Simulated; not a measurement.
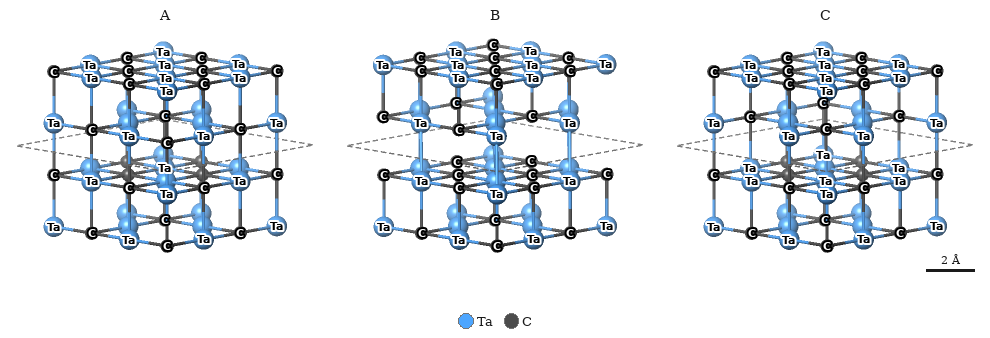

Frames of a one-coordinate scan of crystalline Ta₄C₃ (Pm-3m). Style: ball-and-stick. Shown: the layers on both sides of the dashed plane, from the side, nearly along that plane.

These are results of an electronic-structure code, DFT r2SCAN, scalar-relativistic, plane waves, PAW, not measurements. Settings: plane-wave cutoff 500 eV; k-point mesh 9 × 9 × 5; occupations gaussian; smearing width 0.15 eV; no spin polarisation. Energies (free energies at the smearing named) are counted from the relaxed crystal.

Question: Which coordinate changes from frame to frame?

Answer: The crystal above a cut along the (1 0 0) plane of the conventional cell (between a plane of C/Ta below and one of C/Ta above, 2.21 Å apart) is slid rigidly by fractions of an in-plane lattice vector 6.26 Å long (a generalised stacking fault). In the frames the slip is 0.00 (A), 0.25 (B), 0.50 (C). One cut stands in each cell, which starts 8.8 Å high; nothing is relaxed, and the dashed outline marks the cut. Their energies are 0 mJ/m², 3279 mJ/m², −362 mJ/m².

Cost: 7 of the runs behind this (r2SCAN single point; inputs of 14 atoms) took 39 s to 2.2 min of wall time each (median 1.9 min), on 2 threads of virtual AMD Turin (Zen 5). The hosts were shared with other jobs. The program was a development build.
